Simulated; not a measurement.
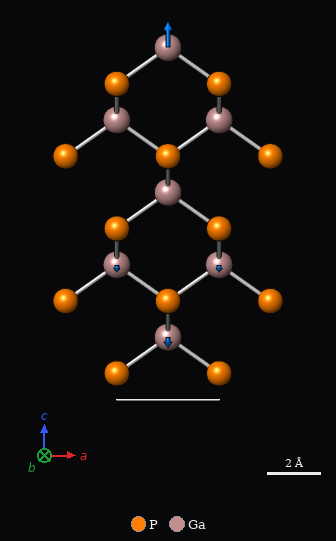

A relaxation of a slab of composition GaP (cut from the F-43m phase). The starting structure is drawn; blue arrows show the displacements, 10 times their true length.

Style: ball-and-stick. Shown: the 1 × 2 repeat of the cell, outlined in the plane, without the vacuum, along the b axis.

Case: (1 0 0) slab, atoms relaxed. The slab is the (1 0 0) face of GaP.

Method: DFT PBE, scalar-relativistic, plane waves, PAW.

Input file:
```yaml
crystal:
  lattice:
    - [3.8926748906, 0.0, 0.0]
    - [0.0, 3.8926748906, 0.0]
    - [0.0, 0.0, 27.3864156544]
  atoms:
    - { symbol: P, position: [0.0, 0.5, 0.273858401] }
    - { symbol: Ga, position: [0.5, 0.5, 0.3241120897] }
    - { symbol: P, position: [0.5, 0.0, 0.3743657783] }
    - { symbol: Ga, position: [0.0, 0.0, 0.424619467] }
    - { symbol: P, position: [0.0, 0.5, 0.4748731557] }
    - { symbol: Ga, position: [0.5, 0.5, 0.5251268443] }
    - { symbol: P, position: [0.5, 0.0, 0.575380533] }
    - { symbol: Ga, position: [0.0, 0.0, 0.6256342217] }
    - { symbol: P, position: [0.0, 0.5, 0.6758879103] }
    - { symbol: Ga, position: [0.5, 0.5, 0.726141599] }
basis:
  ecutwfc: 420
kpoints:
  mp_grid: { grid: [7, 7, 1] }
hamiltonian:
  xc: pbe
scf:
  occupations: { method: gaussian, width: 0.05 }
output:
  forces: true
  eigenvalues: true
  write_density: true
  write_potential: true
  elf: true
  volumetric_format: npy
relax:
  adjacent_minimum: "off"
  f_tol: 0.02
  max_steps: 60
efield:
  axis: 3
  dipole_correction: true
  ramp_width: 0.04
```

Launched with:
```bash
dft run input.yaml --threads 1 --pin off --max-ram 2560MiB --backend cpu --events-out ev --progress --plain --runs-dir out
```

Q: What did the optimiser do to the structure, and how much energy did it gain?

A: Ga10 moves most relative to the structure's centre: 0.10 Å along the normal (+c). By element the largest moves are Ga 0.10 Å, P 0.02 Å. The cell stays as it was. Among the contacts that change: P9–Ga10 2.384 → 2.449 Å, P1–Ga2 2.384 → 2.350 Å, Ga2–P3 2.384 → 2.412 Å, P3–Ga4 2.384 → 2.363 Å. Among the angles between lasting bonds that change: Ga10–P9–Ga10 109.5° → 105.3°, P9–Ga10–P9 109.5° → 105.3°, Ga2–P1–Ga2 109.5° → 111.8°. Over 3 geometry steps the energy falls by 52.3 meV per cell of the calculation. The largest force component goes from 0.6 to 0.0025 eV/Å.

Timing: the PBE relaxation behind this (10 atoms in its input) needed 2.8 min on one thread of Arm Neoverse V2, with a peak memory of 0.66 GiB. The host was shared with other jobs. The program was a development build.
